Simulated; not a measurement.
## Two runs on SiO$_{2}$

System: SiO$_{2}$ (P2₁/c, 6 atoms in the cell).
Method of run 1: DFT PBE, scalar-relativistic, plane waves, PAW, no spin polarisation.

The structure derives from a Materials Project entry. Text and figures count atoms from 1; the logs count them from 0 in places.

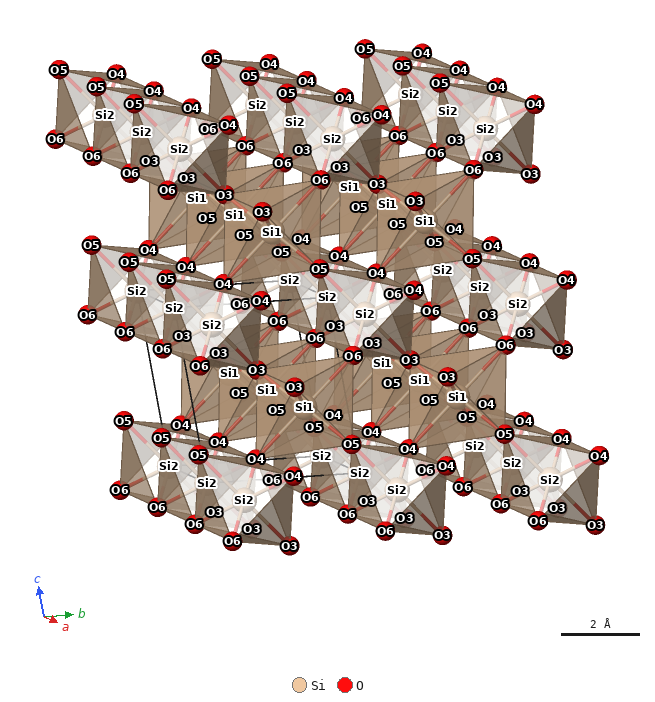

Figure 1. The structure as given in the input (polyhedral view of the cell of the calculation, set on other vectors, repeated 2 × 2 × 2, seen slightly off an axis; polyhedra are completed across the faces of the cell; atoms are numbered from 1 in the order of the input).

## Input file, run 1
```yaml
crystal:
  lattice:
    - [4.2361165246, 0.0, 0.185330098]
    - [0.0, 4.2361165246, 0.0]
    - [0.1177084173, 0.0, 2.6904781099]
  atoms:
    - { symbol: Si, position: [0.5, 0.5, 0.5] }
    - { symbol: Si, position: [0.0, 0.0, 0.0] }
    - { symbol: O, position: [0.6930152168, 0.6930152168, 0.0] }
    - { symbol: O, position: [0.1930152168, 0.8069847832, 0.5] }
    - { symbol: O, position: [0.3069847832, 0.3069847832, 0.0] }
    - { symbol: O, position: [0.8069847832, 0.1930152168, 0.5] }
basis:
  ecutwfc: 420
kpoints:
  mp_grid: { grid: [6, 6, 8] }
hamiltonian:
  xc: pbe
scf:
  occupations: { method: gaussian, width: 0.05 }
output:
  forces: true
  stress: true
  eigenvalues: true
```

Command:
```bash
dft run input.yaml --threads 1 --pin off --max-ram 2560MiB --backend cpu --events-out ev --progress --plain --runs-dir out
```

Hardware: 1 thread of AMD EPYC 7571, 32 GiB of memory available, shared host.

## Output, shortened to warnings, some set-up lines, iterations and results (run 1)
```
Basis set: ecut = 420 eV, 939 PW (Γ), exchange–correlation on 60×60×40 points (8 copies of the dense FFT grid, shifted against one another)
Symmetry: 4 space group operations
k-points: 104 of 288
Initial density: superposition of atomic densities (neutral atoms: chi_scale 0, normalization atom), corrected by the library's trained network
[...]
SCF iter   1: F=—  HF=-3546.750297 eV  |F-HF|=—  |Δ(HF+E_count)|=         —  Δρ=2.90e-3  dr2=1.37e-3  ethr=1.77e-3  ⟨swp⟩=6.0  Hψ=12587  notcnv=0  defer=6
SCF iter   2: F=—  HF=-3546.751299 eV  |F-HF|=—  |Δ(HF+E_count)|=   1.00e-3  Δρ=1.47e-3  dr2=3.42e-4  ethr=4.29e-6  ⟨swp⟩=2.1  Hψ=4737  notcnv=0  defer=11
SCF iter   3: F=—  HF=-3546.751449 eV  |F-HF|=—  |Δ(HF+E_count)|=   1.51e-4  Δρ=6.15e-4  dr2=5.83e-5  ethr=1.07e-6  ⟨swp⟩=2.0  Hψ=3336  notcnv=0
SCF iter   4: F=—  HF=-3546.751491 eV  |F-HF|=—  |Δ(HF+E_count)|=   4.14e-5  Δρ=9.19e-5  dr2=2.54e-6  ethr=1.82e-7  ⟨swp⟩=2.4  Hψ=3933  notcnv=0
SCF iter   5: F=-3546.751491 eV  HF=-3546.751491 eV  |F-HF|=7.24e-8  |Δ(HF+E_count)|=   1.33e-7  Δρ=1.81e-5  dr2=4.50e-8  ethr=7.93e-9  ⟨swp⟩=2.0  Hψ=3362  notcnv=0
SCF iter   6: F=-3546.751491 eV  HF=-3546.751491 eV  |F-HF|=1.24e-9  |Δ(HF+E_count)|=   8.07e-8  Δρ=3.27e-6  dr2=1.95e-9  ethr=1.41e-10  ⟨swp⟩=4.8  Hψ=9276  notcnv=0
SCF 1 converged in 6 iterations: F = -3546.751491 eV  dr2 = 1.95e-9
SCF converged after 6 iterations
Free energy (F): -3546.751491 eV
Harris-Foulkes:  -3546.751491 eV  (|F-HF|=1.24e-9)
Internal energy: -3546.751491 eV  (E = F + TS)
E sigma→0 (E₀):  -3546.751491 eV
Fermi energy:    12.544565 eV
--- Per-component energies (eV) ---
  E_band       = 54.065122
  E_kinetic    = 811.374703
  E_local      = -1246.048600  (includes V_loc(G=0)·N_el)
  E_nonlocal   = 236.016027
  E_hartree    = 441.731893
  E_xc         = -411.238277
  E_vxc        = -478.667182  (∫ρ·V_xc dr)
  E_paw        = -1661.302316  (= ΣΔE_a)
  E_vpaw       = -152.084950  (= ΣTr[D̂ρ^β])
  E_aug_tail   = 0.010209  (compensation charges beyond the density's cutoff)
  E_ewald      = -1717.295129
  E_smearing   = -0.000000  (= −TS)
  E_closure    = -0.000000  (closes the sum)
  Σ components = -3546.751491   (vs F -3546.751491, Δ=0.00e0)
--- Forces (eV/Å), atoms counted from 1 ---
  atom   1  Si     0.00000000     0.00000000    -0.00000000
  atom   2  Si    -0.00000000     0.00000000    -0.00000000
  atom   3  O      0.11709054     0.05526016    -0.20948018
  atom   4  O      0.11709054    -0.05526016    -0.20948018
  atom   5  O     -0.11709054    -0.05526016     0.20948018
  atom   6  O     -0.11709054     0.05526016     0.20948018
  max |Σ_I F_I| component: 0.00e0 eV/Å
--- Stress (GPa, compression-positive) ---
        3.401041       0.000000     -20.262973
        0.000000       1.553068       0.000000
      -20.262969       0.000000       2.654273
  P = ⅓ Tr σ = 2.5361 GPa (25.361 kbar)
```

For run 2 the input was changed thus:
```diff
-  mp_grid: { grid: [6, 6, 8] }
+  mp_grid: { grid: [4, 4, 5] }
+  mixing: { preconditioner: none }
```

Predict how the results change.

The free energy of run 2 is 0.38 meV per atom higher, which comes mainly from the change of mesh; a solver setting shouldn't move a converged energy. The number of SCF iterations is the same. The irreducible k-points go from 104 to 33. On the same kind of shared host run 2 took about 0.34 times as long.

## Output, shortened to warnings, some set-up lines, iterations and results (run 2)
```
Basis set: ecut = 420 eV, 939 PW (Γ), exchange–correlation on 60×60×40 points (8 copies of the dense FFT grid, shifted against one another)
Symmetry: 4 space group operations
k-points: 33 of 80
Initial density: superposition of atomic densities (neutral atoms: chi_scale 0, normalization atom), corrected by the library's trained network
[...]
SCF iter   1: F=—  HF=-3546.748066 eV  |F-HF|=—  |Δ(HF+E_count)|=         —  Δρ=2.90e-3  dr2=1.41e-3  ethr=1.77e-3  ⟨swp⟩=6.0  Hψ=4030  notcnv=0
SCF iter   2: F=—  HF=-3546.748992 eV  |F-HF|=—  |Δ(HF+E_count)|=   9.26e-4  Δρ=1.48e-3  dr2=3.47e-4  ethr=4.41e-6  ⟨swp⟩=2.1  Hψ=1480  notcnv=0  defer=2
SCF iter   3: F=—  HF=-3546.749142 eV  |F-HF|=—  |Δ(HF+E_count)|=   1.50e-4  Δρ=6.19e-4  dr2=6.03e-5  ethr=1.08e-6  ⟨swp⟩=2.0  Hψ=1065  notcnv=0
SCF iter   4: F=—  HF=-3546.749181 eV  |F-HF|=—  |Δ(HF+E_count)|=   3.95e-5  Δρ=9.31e-5  dr2=2.57e-6  ethr=1.88e-7  ⟨swp⟩=2.5  Hψ=1311  notcnv=0
SCF iter   5: F=-3546.749181 eV  HF=-3546.749181 eV  |F-HF|=5.83e-8  |Δ(HF+E_count)|=   5.61e-8  Δρ=1.86e-5  dr2=5.78e-8  ethr=8.04e-9  ⟨swp⟩=2.0  Hψ=1088  notcnv=0
SCF iter   6: F=-3546.749181 eV  HF=-3546.749181 eV  |F-HF|=1.02e-9  |Δ(HF+E_count)|=   7.20e-8  Δρ=3.82e-6  dr2=2.94e-9  ethr=1.81e-10  ⟨swp⟩=4.8  Hψ=2914  notcnv=0
SCF 1 converged in 6 iterations: F = -3546.749181 eV  dr2 = 2.94e-9
SCF converged after 6 iterations
Free energy (F): -3546.749181 eV
Harris-Foulkes:  -3546.749181 eV  (|F-HF|=1.02e-9)
Internal energy: -3546.749181 eV  (E = F + TS)
E sigma→0 (E₀):  -3546.749181 eV
Fermi energy:    12.544996 eV
--- Per-component energies (eV) ---
  E_band       = 54.083147
  E_kinetic    = 811.381688
  E_local      = -1246.067500  (includes V_loc(G=0)·N_el)
  E_nonlocal   = 236.016545
  E_hartree    = 441.747085
  E_xc         = -411.235366
  E_vxc        = -478.663654  (∫ρ·V_xc dr)
  E_paw        = -1661.306713  (= ΣΔE_a)
  E_vpaw       = -152.089761  (= ΣTr[D̂ρ^β])
  E_aug_tail   = 0.010209  (compensation charges beyond the density's cutoff)
  E_ewald      = -1717.295129
  E_smearing   = -0.000000  (= −TS)
  E_closure    = 0.000000  (closes the sum)
  Σ components = -3546.749181   (vs F -3546.749181, Δ=0.00e0)
--- Forces (eV/Å), atoms counted from 1 ---
  atom   1  Si     0.00000000     0.00000000    -0.00000000
  atom   2  Si     0.00000000     0.00000000    -0.00000000
  atom   3  O      0.11691535     0.05512693    -0.20922426
  atom   4  O      0.11691535    -0.05512693    -0.20922426
  atom   5  O     -0.11691535    -0.05512693     0.20922426
  atom   6  O     -0.11691535     0.05512693     0.20922426
  max |Σ_I F_I| component: 1.39e-17 eV/Å
--- Stress (GPa, compression-positive) ---
        3.365353       0.000000     -20.258670
        0.000000       1.511454       0.000000
      -20.258666       0.000000       2.723224
  P = ⅓ Tr σ = 2.5333 GPa (25.333 kbar)
```

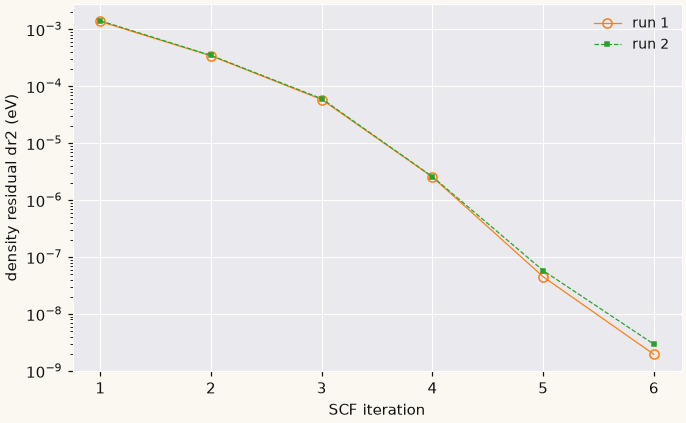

Figure 2. Convergence of the two runs: density residual dr2 against the SCF iteration. Run 1 takes 6 iterations in all, and run 2 takes 6.

## The two runs side by side

| quantity | run 1 | run 2 |
| --- | --- | --- |
| outcome | converged | converged |
| free energy per atom (eV) | −591.1252 | −591.1249 |
| gap on the mesh (eV) | 4.92 | 4.92 |
| pressure (GPa) | 2.54 | 2.53 |
| largest force (eV/Å) | 0.246 | 0.246 |
| SCF iterations | 6 | 6 |
| irreducible k-points | 104 | 33 |
| plane waves at Γ | 939 | 939 |
| wall time (shared host) | 15 s | 5 s |

For run 2: These settings are looser than, or depart from, a standard set-up, so the numbers are not reference values for this system.
